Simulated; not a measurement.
Start from this file.

```xyz
18
Lattice="5.0337 0.0000 0.0000 0.0000 7.9260 0.0000 0.0000 0.0000 6.6033" Properties=species:S:1:pos:R:3 pbc="T T T"
Si    0.0000    2.6646    0.0000
Si    3.7538    7.2768    2.2011
Si    1.2799    7.2768    4.4022
Si    0.0000    5.2615    0.0000
Si    1.2799    0.6492    2.2011
Si    3.7538    0.6492    4.4022
W     1.2584    1.9815    4.4022
W     3.7753    1.9815    2.2011
W     0.0000    0.0000    0.0000
Si    2.5168    6.6276    0.0000
Si    1.2369    3.3138    2.2011
Si    3.7968    3.3138    4.4022
Si    2.5168    1.2984    0.0000
Si    3.7968    4.6122    2.2011
Si    1.2369    4.6122    4.4022
W     3.7753    5.9445    4.4022
W     1.2584    5.9445    2.2011
W     2.5168    3.9630    0.0000
```

Describe what this structure looks like.

Answer. It has the composition Si$_{2}$W. Space group: C222 (No. 21). Lattice: base-centred orthorhombic. With Z = 6, the cell contains 12 Si, 6 W. Numbers of contacts at bonding distance: Si 8 and W 10. Some metal-metal contacts may not be counted.

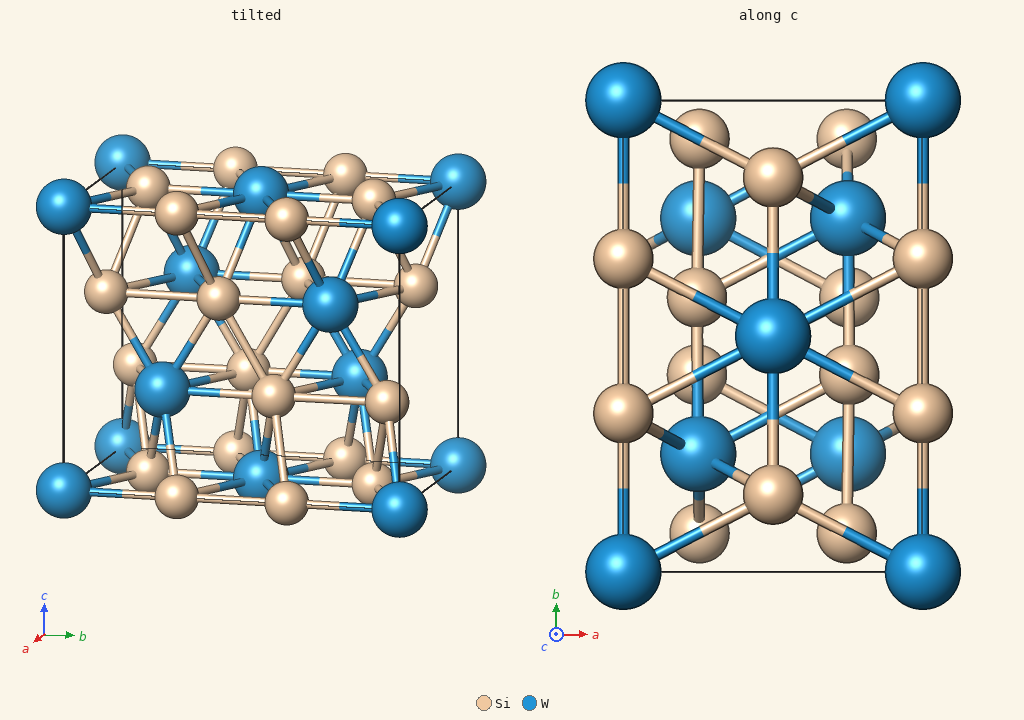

Crystal structure, ball-and-stick style, seen slightly off an axis and along the c axis. The frame is the conventional unit cell; atoms at its boundary are shown with their periodic copies. Colours: silicon light orange, tungsten blue.

It goes back to a structure listed in the Materials Project. The cell was then strained or its atoms displaced on purpose. It was run through an electronic-structure code as a DFT input.

At this level of theory the cell isn't at rest (stretched, at -15 GPa), so its distances can differ from those at equilibrium, the more so the softer the solid.

Cost: the PBEsol single point behind this (9 atoms in its input) took 32 s (wall time) on 2 threads of Intel Xeon Platinum 8175M (Skylake/Cascade Lake), with a peak memory of 0.94 GiB. The command was `dft run input.yaml --threads 2 --pin off --max-ram 5120MiB --backend cpu --events-out ev --progress --plain --runs-dir out`. The host was shared, and the program was a development build.
